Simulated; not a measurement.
**KBr: band-structure calculation**

The run: band-structure calculation of KBr (Fm-3m, 2 atoms in the cell). Method and program: DFT, PBE, all-electron LAPW, non-relativistic, no spin polarisation.

The structure derives from an entry of the Crystallography Open Database. It belongs to a series of runs on one base structure; here: no relativity.

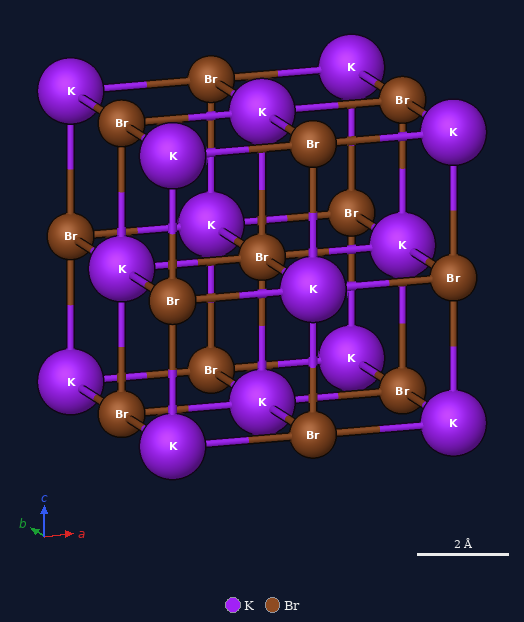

Fig. 1: The structure as given in the input (ball-and-stick view of the cell 4 times as large as that of the calculation, set on its symmetry axes, seen slightly off an axis). Near neighbours in the crystal (not all of them lie inside the picture): K has 6 Br at 3.29 Å; Br has 6 K at 3.29 Å.

Input
```yaml
crystal:
  lattice:
    - [0.0, 3.2925, 3.2925]
    - [3.2925, 0.0, 3.2925]
    - [3.2925, 3.2925, 0.0]
  atoms:
    - { symbol: K, position: [0.0, 0.0, 0.0] }
    - { symbol: Br, position: [0.5, 0.5, 0.5] }
kpoints:
  mp_grid: { grid: [6, 6, 6] }
  band_path:
    path:
      - [0.0, 0.0, 0.0]
      - [0.5, 0.0, 0.5]
      - [0.625, 0.25, 0.625]
      - [0.375, 0.375, 0.75]
      - [0.0, 0.0, 0.0]
      - [0.5, 0.5, 0.5]
      - [0.5, 0.25, 0.75]
      - [0.5, 0.0, 0.5]
    npoints: 5
scf:
  occupations: { method: fermi_dirac, width: 0.01 }
hamiltonian:
  xc: pbe
  pseudopotentials:
    kind: all_electron
    lapw: { basis_error: 0.001 }
    relativity: none
output:
  forces: true
  stress: true
  eigenvalues: true
```

The program's output
```
LAPW: plane waves up to 5.805 Å⁻¹, error target 1.0e-3 eV per atom; K in spheres of 1.655 Å, 9 of its electrons in bands, Dirac shells []; Br in spheres of 1.637 Å, 25 of its electrons in bands, Dirac shells [] (how accurate: hamiltonian.pseudopotentials.lapw.basis_error, Limitations)
Engine: dft, x86_64-unknown-linux-gnu
Pseudopotentials: kind: all_electron
Pseudopotential: K, LAPW, valence charge 9, lapw/all_electron/none/K, Schrödinger's equation, point nucleus
Pseudopotential: Br, LAPW, valence charge 25, lapw/all_electron/none/Br, Schrödinger's equation, point nucleus
Functional definition: PBE
  parameter kappa = 0.804
  parameter beta = 0.06672455060314922
  exchange = pbe_x(kappa = kappa, mu = beta*pi^2/3)
  correlation = pbe_c(beta = beta)
Crystal: 2 atoms, lattice volume = 71.385 Å³
Basis set: ecut = 128.38336638935934 eV, 259 PW (Γ), exchange–correlation at level 2
Bands: 21, of which v1, the nominal top of the filled ones, is band 17 counted from 1 (16 counted from 0)
Symmetry: 48 space group operations
Space group: Fm-3m (ITA 225), of the structure as read, at distance tolerance 4.1e-5 Å
k-points: 16 of 216
Non-local potential: K, projectors of the file, none
Non-local potential: Br, projectors of the file, none
Initial density: superposition of atomic densities (chi_scale 0.1, normalization cell, long waves kept (reshape's long-wave potential 0.00 eV rms))
Initial wavefunctions: plane waves of lowest kinetic energy (no species holds an atomic orbital)
Functional: x = pbe(κ = 0.804, μ = 0.2195149727645171), c = pbe(β = 0.06672455060314922)
iter 1 solved again at ethr=1.11e-3 eV; its pass at ethr=1.00e-1 eV (dr2=3.77e-1 eV) is discarded
SCF iter   1: F=—  HF=-86361.212941 eV  |F-HF|=—  |Δ(HF+E_count)|=         —  Δρ=1.43e-2  dr2=3.77e-1  ethr=1.11e-3  ⟨swp⟩=2.1  Hψ=2148  notcnv=0
preconditioner: auto → none  [insulator: Δε(μ)=5.139 eV  Ē_g=14.775 eV  σ=0.010 eV  W_gap=1.00  n_scr=14 (ndim 8)  ℏωp=16.4 eV  f_vac=0.101  D(μ)=0.00/eV (n_scr^D=0)  ε∞_Penn≈2.2]
iter 2 solved again at ethr=6.07e-5 eV; its pass at ethr=1.11e-3 eV (dr2=2.07e-2 eV) is discarded
SCF iter   2: F=—  HF=-86361.036989 eV  |F-HF|=—  |Δ(HF+E_count)|=   1.76e-1  Δρ=3.48e-3  dr2=2.06e-2  ethr=6.07e-5  ⟨swp⟩=2.1  Hψ=1880  notcnv=0
SCF iter   3: F=—  HF=-86361.044975 eV  |F-HF|=—  |Δ(HF+E_count)|=         —  Δρ=1.96e-3  dr2=6.80e-3  ethr=6.07e-5  ⟨swp⟩=3.0  Hψ=1166  notcnv=0
the basis was enlarged: its passes take 76.4 KiB over the memory plan, 1 of 1 planned eigensolver slots
SCF iter   4: F=—  HF=-86361.049991 eV  |F-HF|=—  |Δ(HF+E_count)|=   5.02e-3  Δρ=3.18e-4  dr2=1.51e-4  ethr=2.00e-5  ⟨swp⟩=3.1  Hψ=1189  notcnv=0
SCF iter   5: F=—  HF=-86361.050281 eV  |F-HF|=—  |Δ(HF+E_count)|=   2.90e-4  Δρ=5.52e-5  dr2=3.85e-6  ethr=4.44e-7  ⟨swp⟩=2.9  Hψ=1160  notcnv=0
SCF iter   6: F=—  HF=-86361.050303 eV  |F-HF|=—  |Δ(HF+E_count)|=   2.22e-5  Δρ=5.94e-6  dr2=3.57e-8  ethr=1.13e-8  ⟨swp⟩=3.0  Hψ=1166  notcnv=0
SCF iter   7: F=-86361.050303 eV  HF=-86361.050303 eV  |F-HF|=8.85e-9  |Δ(HF+E_count)|=   1.69e-7  Δρ=1.06e-6  dr2=1.13e-9  ethr=1.05e-10  ⟨swp⟩=3.0  Hψ=1148  notcnv=0
SCF 1 converged in 7 iterations: F = -86361.050303 eV  dr2 = 1.13e-9
NSCF: frozen V_eff on 36 k-points
SCF converged after 7 iterations
Free energy (F): -86361.050303 eV
Harris-Foulkes:  -86361.050303 eV  (|F-HF|=8.85e-9)
Internal energy: -86361.050303 eV  (E = F + TS)
E sigma→0 (E₀):  -86361.050303 eV
Fermi energy:    4.545015 eV
--- Per-component energies (eV) ---
  E_band       = -2091.284097
  E_kinetic    = 86302.845581
  E_xc         = -3382.900052
  E_electrostatic = -169280.995831  (all electrons and nuclei)
  E_smearing   = -0.000000  (= −TS)
  E_closure    = 0.000000  (closes the sum)
  E_atoms      = -86354.825388  (free atoms, spherical and without spin; not in F)
  Σ components = -86361.050303   (vs F -86361.050303, Δ=0.00e0)
  Basis errors (estimates in eV, not in F): energy 4.2e-4 per atom: plane waves 3.8e-4 (2.1e-4 summed), levels above the bands 1.7e-264, relativity 0.0e0, radial functions 4.2e-5, core shells 1.8e-7; eigenvalues (radial functions only) 5.7e-6; not estimated: angular momenta, meshes, grids; target (lapw.basis_error) 1.0e-3; muffin-tin radii K 1.655 Å, Br 1.637 Å
--- Forces (eV/Å), atoms counted from 1 ---
  atom   1  K     -0.00000000    -0.00000000    -0.00000000
  atom   2  Br     0.00000000     0.00000000     0.00000000
  max |Σ_I F_I| component: 1.23e-31 eV/Å
--- Stress (GPa, compression-positive) ---
        0.936312      -0.000000       0.000000
       -0.000000       0.936312      -0.000000
        0.000000      -0.000000       0.936312
  P = ⅓ Tr σ = 0.9363 GPa (9.363 kbar)
--- Band table (eV; the first three rows and the last of 16) ---
  k-point 0: bands = ["-218.8505", "-160.8562", "-160.8562", "-160.8562", "-57.5430", "-57.5430", "-57.5419", "-57.5419", "-57.5419", "-25.1962", "-9.4036", "-9.0112", "-9.0112", "-9.0112", "2.2011", "2.2011", "2.2011", "6.8779", "9.7916", "9.7916", "9.7916"]
  k-point 1: bands = ["-218.8505", "-160.8562", "-160.8562", "-160.8562", "-57.5430", "-57.5430", "-57.5419", "-57.5419", "-57.5419", "-25.1947", "-9.5496", "-9.0126", "-9.0126", "-8.8428", "1.8382", "2.1103", "2.1103", "7.5172", "9.6634", "10.1166", "10.1166"]
  k-point 2: bands = ["-218.8505", "-160.8562", "-160.8562", "-160.8562", "-57.5430", "-57.5430", "-57.5419", "-57.5419", "-57.5419", "-25.1916", "-9.7215", "-9.0154", "-9.0154", "-8.6248", "1.2597", "1.9401", "1.9401", "8.5575", "9.9672", "10.9837", "10.9837"]
  k-point 15: bands = ["-218.8505", "-160.8562", "-160.8562", "-160.8562", "-57.5430", "-57.5430", "-57.5419", "-57.5419", "-57.5419", "-25.1882", "-9.4826", "-9.0905", "-9.0623", "-8.8245", "1.4879", "1.7194", "1.7488", "8.7989", "10.2322", "10.5289", "11.5501"]
```

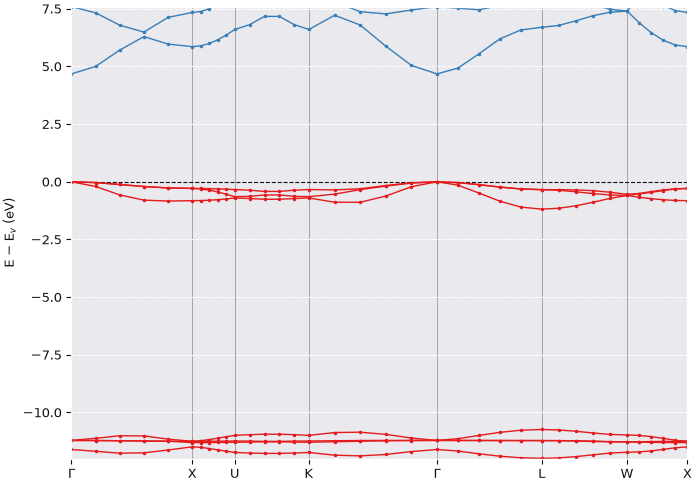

Fig. 2: Band structure along Γ–X–U–K–Γ–L–W–X, with energies from the valence-band top. There is a gap of 4.68 eV on this path, direct, at Γ.

Key numbers

| quantity | value |
| --- | --- |
| outcome | converged |
| space group (tolerance 0.01 Å) | Fm-3m (225) |
| electrons in bands | 34 |
| free energy | −86361.0503 eV |
| Fermi energy | 4.545 eV |
| gap on the k-point mesh | 4.68 eV |
| pressure | 0.94 GPa |
| largest force (length of the vector) | under 0.001 eV/Å |
| hardware | 1 thread of an x86-64 CPU, shared host |
| wall time | 6 s |
| peak memory | 0.33 GiB |
